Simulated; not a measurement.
SnO: geometry relaxation (part 1 of 2)

The run: geometry relaxation of SnO (slab, 8 atoms in the cell). Method and program: DFT PBE+D3(BJ), scalar-relativistic, plane waves, PAW, no spin polarisation.

The structure derives from an entry of the Crystallography Open Database. The input holds or restrains some coordinates. It belongs to a series of runs on one base structure; here: clean slab, lower half held.

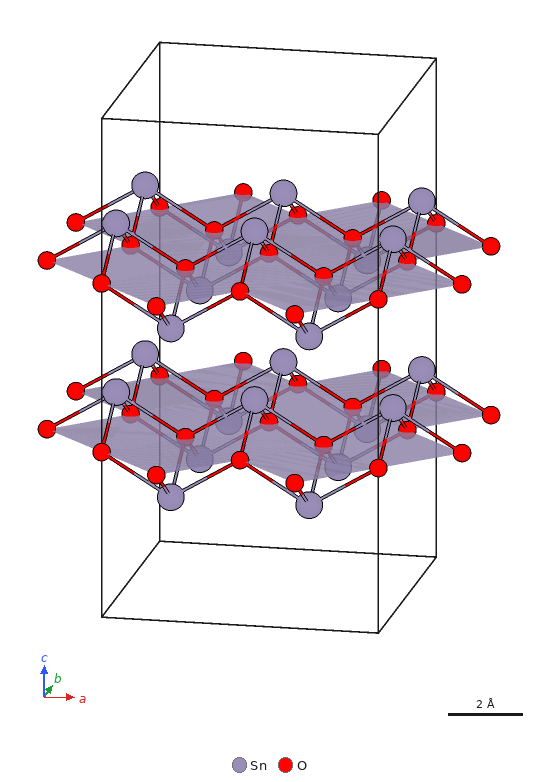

Fig. 1: The starting structure (polyhedral view of the 2 × 2 repeat of the cell, with the vacuum cut short, seen slightly off an axis; polyhedra are completed across the faces of the cell). An atom can appear more than once, as a periodic image.

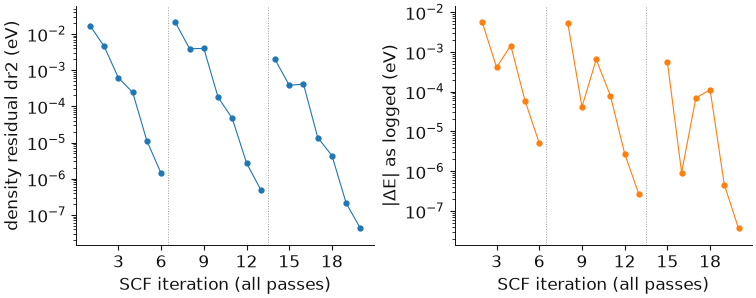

Fig. 2: Convergence of the self-consistent field: density residual dr2 and size of the energy change against the SCF iteration. The dotted lines part the SCF passes of the relaxation: geometry steps, rejected trials and re-solves on a re-selected basis. The passes take 6, 7 and 7 iterations.

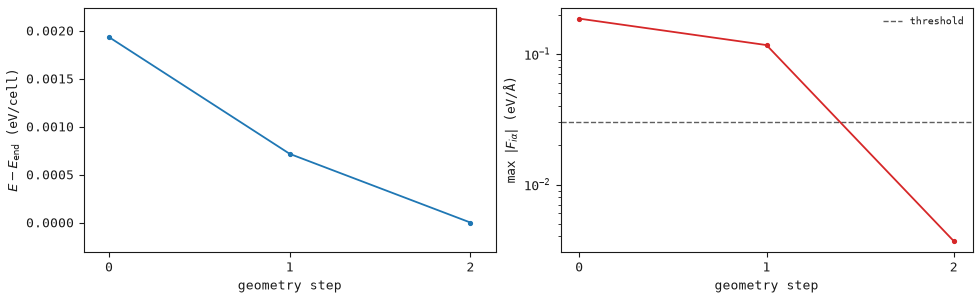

Fig. 3: Progress of the restrained relaxation, step by step (the first geometry is step 0 here and step 1 in the log).

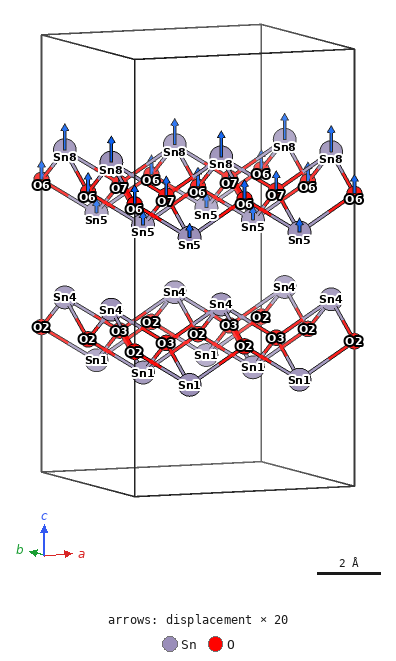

Fig. 4: The starting structure with the displacements as blue arrows, magnified 20 times (ball-and-stick view of the 2 × 2 repeat of the cell, with the vacuum cut short, seen slightly off an axis). Over 2 geometry steps the energy falls by 1.9 meV per cell of the calculation. Largest force component left free by the constraints: 0.19 eV/Å at the start, 0.0037 eV/Å at the end. The atom that moves furthest is Sn8 (0.044 Å). Largest moves by element: Sn 0.044 Å, O 0.033 Å. The lattice vectors keep their values. Among the contacts that change: O6–Sn8 2.241 → 2.247 Å. (Atoms are counted from 1 in the order of the input.)

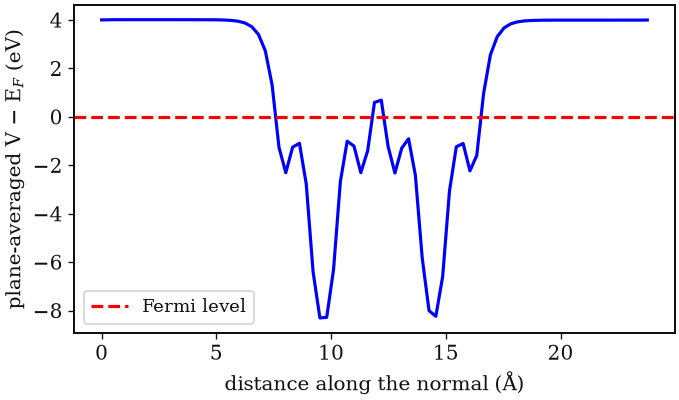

Fig. 5: Plane average of the electrostatic potential energy of an electron across the cell, from the Fermi level. The vacuum level lies 3.99 eV above the Fermi level.

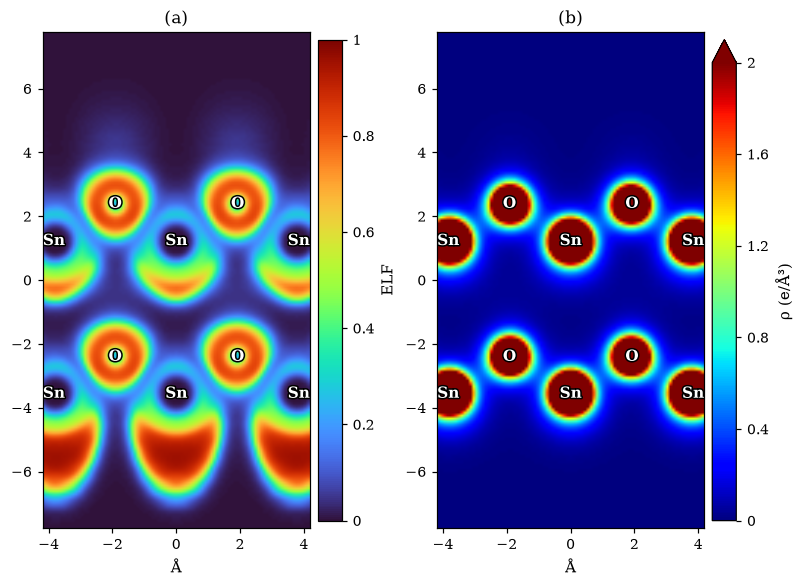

Fig. 6: (a) ELF; (b) valence pseudo-density on the (010) plane of the calculation cell, a cut from vacuum to vacuum. The section cuts through Sn and O sites. Sn–O (2.24 Å): ρ is about 0.46 e/Å³ halfway; the ELF is about 0.20 at the midpoint. The density dies away to nearly zero in the vacuum. The fields are those of the smooth PAW valence density.

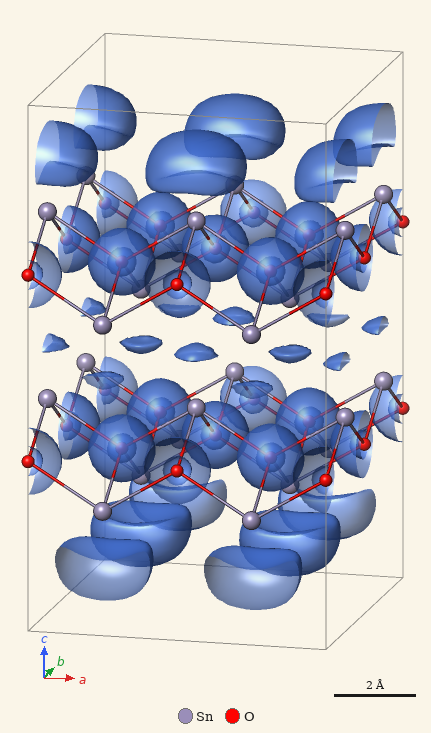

Fig. 7: Isosurface of the electron localisation function at 0.7 (blue), seen slightly off an axis. Core shells and regions of very low density are left out. Sticks mark near contacts. Values along some short contacts: Sn–O (2.24 Å): the ELF is about 0.20 at the midpoint.

The input that produced these results follows, with the program's output.

Input file:
```yaml
crystal:
  lattice:
    - [3.837096291, 0.0, 0.0]
    - [0.0, 3.837096291, 0.0]
    - [0.0, 0.0, 24.0788311484]
  atoms:
    - { symbol: Sn, position: [0.5, 0.0, 0.3530071683] }
    - { symbol: O, position: [0.0, 0.0, 0.4011137674] }
    - { symbol: O, position: [0.5, 0.5, 0.4011137674] }
    - { symbol: Sn, position: [0.0, 0.5, 0.4492203664] }
    - { symbol: Sn, position: [0.5, 0.0, 0.5507796336] }
    - { symbol: O, position: [0.0, 0.0, 0.5988862326] }
    - { symbol: O, position: [0.5, 0.5, 0.5988862326] }
    - { symbol: Sn, position: [0.0, 0.5, 0.6469928317] }
basis:
  ecutwfc: 420
kpoints:
  mp_grid: { grid: [8, 8, 1] }
hamiltonian:
  xc: pbe
  dispersion: d3bj
scf:
  occupations: { method: gaussian, width: 0.1 }
output:
  forces: true
  eigenvalues: true
  write_density: true
  write_potential: true
  elf: true
  volumetric_format: npy
relax:
  adjacent_minimum: "off"
  f_tol: 0.03
  max_steps: 70
  constraints: [{ sites: [0, 1, 2, 3] }]
efield:
  axis: 3
  dipole_correction: true
  ramp_width: 0.04
```

Command:
```bash
dft run input.yaml --threads 2 --pin off --max-ram 5120MiB --backend cpu --events-out ev --progress --plain --runs-dir out
```

Log:
```
Engine: dft, aarch64-unknown-linux-gnu
Pseudopotentials: kind: paw
Pseudopotential: Sn, paw, valence charge 14, recommended cutoff 420 eV (normal), Sn.paw
Pseudopotential: O, paw, valence charge 6, recommended cutoff 420 eV (normal), O.paw
Functional definition: PBE
  parameter kappa = 0.804
  parameter beta = 0.06672455060314922
  exchange = pbe_x(kappa = kappa, mu = beta*pi^2/3)
  correlation = pbe_c(beta = beta)
Crystal: 8 atoms, lattice volume = 354.520 Å³
Basis set: ecut = 420 eV, 6961 PW (Γ), exchange–correlation on 54×54×324 points (8 copies of the dense FFT grid, shifted against one another)
Bands: 48, of which v1, the nominal top of the filled ones, is band 40 counted from 1 (39 counted from 0)
Symmetry: 8 space group operations
k-points: 15 of 64
Non-local potential: Sn, projectors of the file, l = 0: 2, l = 1: 2, l = 2: 2, l = 3: 2
Non-local potential: O, projectors of the file, l = 0: 2, l = 1: 2, l = 2: 1
PAW form: soft (Blöchl's): semilocal exchange-correlation on the pseudo side does not see the compensation charge
PAW one-centre angular grid: Sn, 590 points (default); XC on 64 Gauss nodes
PAW one-centre angular grid: O, 110 points (default); XC on 64 Gauss nodes
Initial density: superposition of atomic densities (neutral atoms: chi_scale 0, normalization atom), corrected by the library's trained network
Initial wavefunctions: pseudopotential atomic-orbital guess
Functional: x = pbe(κ = 0.804, μ = 0.2195149727645171), c = pbe(β = 0.06672455060314922)
SCF iter   1: F=—  HF=-26368.086751 eV  |F-HF|=—  |Δ(HF+E_count)|=         —  Δρ=1.21e-3  dr2=1.71e-2  ethr=1.77e-3  p=0.000 e·Å  D=1.28e-13 V/Å  ΔV_dip=-0.00 eV  dr2_dipole=3.45e-9  V_vac-E_F(+/−)=3.78/3.78 eV  ⟨swp⟩=7.2  Hψ=2832  notcnv=0
efield: sawtooth ramp at fractional position 0.9800 (placed from the atoms, in the widest stretch of the axis that holds none; the zero of the levels goes with the place), width 0.0400; the density the first Hamiltonian is built on has a dipole p = 0.000 e·Å; the dipole correction subtracts the counter field D = 1.28e-13 V/Å, which shifts the + side's vacuum level by -0.00 eV against the − side's; the planar-averaged density in the ramp window peaks in size at 3.3e-5 e/Å³
preconditioner: auto → Resta (q_TF=auto, 2.129 Å⁻¹)  ε∞=2.0  [insulator: Δε(μ)=1.069 eV  Ē_g=17.714 eV  σ=0.100 eV  W_gap=1.00  n_scr=60 (ndim 8)  ℏωp=17.6 eV  f_vac=0.570  D(μ)=0.00/eV (n_scr^D=0)  ε∞_Penn≈2.0  vacuum switching on, ρ_ref=2.3e-2 e/Å³]
SCF iter   2: F=—  HF=-26368.092226 eV  |F-HF|=—  |Δ(HF+E_count)|=   5.48e-3  Δρ=8.84e-4  dr2=4.52e-3  ethr=2.13e-5  p=-0.000 e·Å  D=-1.76e-5 V/Å  ΔV_dip=0.00 eV  dr2_dipole=5.87e-9  V_vac-E_F(+/−)=4.00/4.00 eV  ⟨swp⟩=2.5  Hψ=1472  notcnv=0  defer=20
SCF iter   3: F=—  HF=-26368.092635 eV  |F-HF|=—  |Δ(HF+E_count)|=   4.09e-4  Δρ=4.50e-4  dr2=6.08e-4  ethr=5.65e-6  p=-0.000 e·Å  D=-1.33e-6 V/Å  ΔV_dip=0.00 eV  dr2_dipole=9.93e-13  V_vac-E_F(+/−)=3.96/3.96 eV  ⟨swp⟩=2.3  Hψ=1067  notcnv=0  defer=20
SCF iter   4: F=—  HF=-26368.094075 eV  |F-HF|=—  |Δ(HF+E_count)|=   1.44e-3  Δρ=2.30e-4  dr2=2.43e-4  ethr=7.59e-7  p=0.000 e·Å  D=1.31e-6 V/Å  ΔV_dip=-0.00 eV  dr2_dipole=4.10e-11  V_vac-E_F(+/−)=3.99/3.99 eV  ⟨swp⟩=3.0  Hψ=1099  notcnv=0  defer=21
iter 5 did not close the SCF: its close was put off for the readings that it lacked (scf_convergence_deferred on its scf_iter line)
SCF iter   5: F=-26368.094136 eV  HF=-26368.094134 eV  |F-HF|=2.07e-6  |Δ(HF+E_count)|=   5.89e-5  Δρ=5.06e-5  dr2=1.11e-5  ethr=3.03e-7  p=0.000 e·Å  D=6.61e-7 V/Å  ΔV_dip=-0.00 eV  dr2_dipole=4.00e-13  V_vac-E_F(+/−)=4.01/4.01 eV  ⟨swp⟩=2.0  Hψ=920  notcnv=0  defer=26
SCF iter   6: F=-26368.094141 eV  HF=-26368.094139 eV  |F-HF|=1.24e-6  |Δ(HF+E_count)|=   5.09e-6  Δρ=1.86e-5  dr2=1.40e-6  ethr=1.39e-8  p=0.000 e·Å  D=1.21e-6 V/Å  ΔV_dip=-0.00 eV  dr2_dipole=6.66e-11  V_vac-E_F(+/−)=4.01/4.01 eV  ⟨swp⟩=20.9  Hψ=7703  notcnv=0
SCF 1 converged in 6 iterations: F = -26368.094141 eV  dr2 = 1.40e-6
  greatest PAW one-centre occupation: 0.993 electrons in one spin orbital (limit 2), on the Sn atom at site 0 (counted from 0), in its partial waves of l = 2
relax step   1: F+E_penalty+E_count = -26368.09414061 eV  Δ(F+E_penalty+E_count) = +0.000e0 eV  max|allowed force component| = 1.871e-1 eV/Å  Δτ_max = 0.0000 Å  (6 SCF iters, dr2 threshold 2.25e-5 eV, accepted)
Initial density: handed on by an earlier stage of this run
Initial wavefunctions: those handed on with the density
iter 1 solved again at ethr=2.50e-5 eV; its pass at ethr=3.10e-3 eV (dr2=2.00e-2 eV) is discarded
SCF iter   1: F=—  HF=-26368.101435 eV  |F-HF|=—  |Δ(HF+E_count)|=         —  Δρ=2.33e-3  dr2=2.07e-2  ethr=2.50e-5  p=0.000 e·Å  D=1.13e-6 V/Å  ΔV_dip=-0.00 eV  dr2_dipole=4.03e-5  V_vac-E_F(+/−)=4.01/4.01 eV  ⟨swp⟩=1.9  Hψ=2417  notcnv=0  defer=37
efield: sawtooth ramp at fractional position 0.9800 (handed on by an earlier solve), width 0.0400; the density the first Hamiltonian is built on has a dipole p = 0.000 e·Å; the dipole correction subtracts the counter field D = 1.13e-6 V/Å, which shifts the + side's vacuum level by -0.00 eV against the − side's; the planar-averaged density in the ramp window peaks in size at 3.8e-6 e/Å³
preconditioner: auto → Resta (q_TF=auto, 2.129 Å⁻¹)  ε∞=2.0  [insulator: Δε(μ)=1.092 eV  Ē_g=17.729 eV  σ=0.100 eV  W_gap=1.00  n_scr=60 (ndim 8)  ℏωp=17.6 eV  f_vac=0.567  D(μ)=0.00/eV (n_scr^D=0)  ε∞_Penn≈2.0  vacuum switching on, ρ_ref=2.3e-2 e/Å³]
SCF iter   2: F=—  HF=-26368.096041 eV  |F-HF|=—  |Δ(HF+E_count)|=   5.39e-3  Δρ=1.20e-3  dr2=3.91e-3  ethr=2.50e-5  p=-0.002 e·Å  D=-1.04e-3 V/Å  ΔV_dip=0.03 eV  dr2_dipole=1.23e-4  V_vac-E_F(+/−)=4.02/4.00 eV  ⟨swp⟩=2.0  Hψ=903  notcnv=0  defer=37
SCF iter   3: F=—  HF=-26368.096083 eV  |F-HF|=—  |Δ(HF+E_count)|=   4.15e-5  Δρ=8.27e-4  dr2=3.97e-3  ethr=4.89e-6  p=0.009 e·Å  D=4.61e-3 V/Å  ΔV_dip=-0.11 eV  dr2_dipole=6.26e-4  V_vac-E_F(+/−)=3.93/4.05 eV  ⟨swp⟩=2.0  Hψ=974  notcnv=0  defer=37
SCF iter   4: F=—  HF=-26368.095439 eV  |F-HF|=—  |Δ(HF+E_count)|=   6.44e-4  Δρ=2.45e-4  dr2=1.78e-4  ethr=4.89e-6  p=0.002 e·Å  D=7.87e-4 V/Å  ΔV_dip=-0.02 eV  dr2_dipole=1.28e-5  V_vac-E_F(+/−)=3.98/4.00 eV  ⟨swp⟩=2.0  Hψ=870  notcnv=0  defer=37
SCF iter   5: F=—  HF=-26368.095360 eV  |F-HF|=—  |Δ(HF+E_count)|=   7.86e-5  Δρ=1.03e-4  dr2=4.61e-5  ethr=2.22e-7  p=0.003 e·Å  D=1.30e-3 V/Å  ΔV_dip=-0.03 eV  dr2_dipole=1.09e-6  V_vac-E_F(+/−)=3.98/4.01 eV  ⟨swp⟩=2.1  Hψ=1070  notcnv=0  defer=36
SCF iter   6: F=—  HF=-26368.095357 eV  |F-HF|=—  |Δ(HF+E_count)|=   2.76e-6  Δρ=2.69e-5  dr2=2.70e-6  ethr=5.77e-8  p=0.002 e·Å  D=1.16e-3 V/Å  ΔV_dip=-0.03 eV  dr2_dipole=5.29e-10  V_vac-E_F(+/−)=3.98/4.01 eV  ⟨swp⟩=2.0  Hψ=941  notcnv=0  defer=36
SCF iter   7: F=-26368.095358 eV  HF=-26368.095357 eV  |F-HF|=1.32e-8  |Δ(HF+E_count)|=   2.62e-7  Δρ=1.12e-5  dr2=4.92e-7  ethr=2.74e-9  p=0.002 e·Å  D=1.15e-3 V/Å  ΔV_dip=-0.03 eV  dr2_dipole=7.87e-10  V_vac-E_F(+/−)=3.98/4.01 eV  ⟨swp⟩=21.3  Hψ=7304  notcnv=0
SCF 2 converged in 7 iterations: F = -26368.095358 eV  dr2 = 4.92e-7
relax step   2: F+E_penalty+E_count = -26368.09535750 eV  Δ(F+E_penalty+E_count) = -1.217e-3 eV  max|allowed force component| = 1.173e-1 eV/Å  Δτ_max = 0.0653 Å  (7 SCF iters, dr2 threshold 2.19e-6 eV, accepted)
```

Run time: a run of the PBE+D3(BJ) relaxation behind this (8 atoms in its input) needed 33 s of wall time on 2 threads of Arm Neoverse V2, with a peak memory of 0.62 GiB. The host was shared, and the program was a development build.
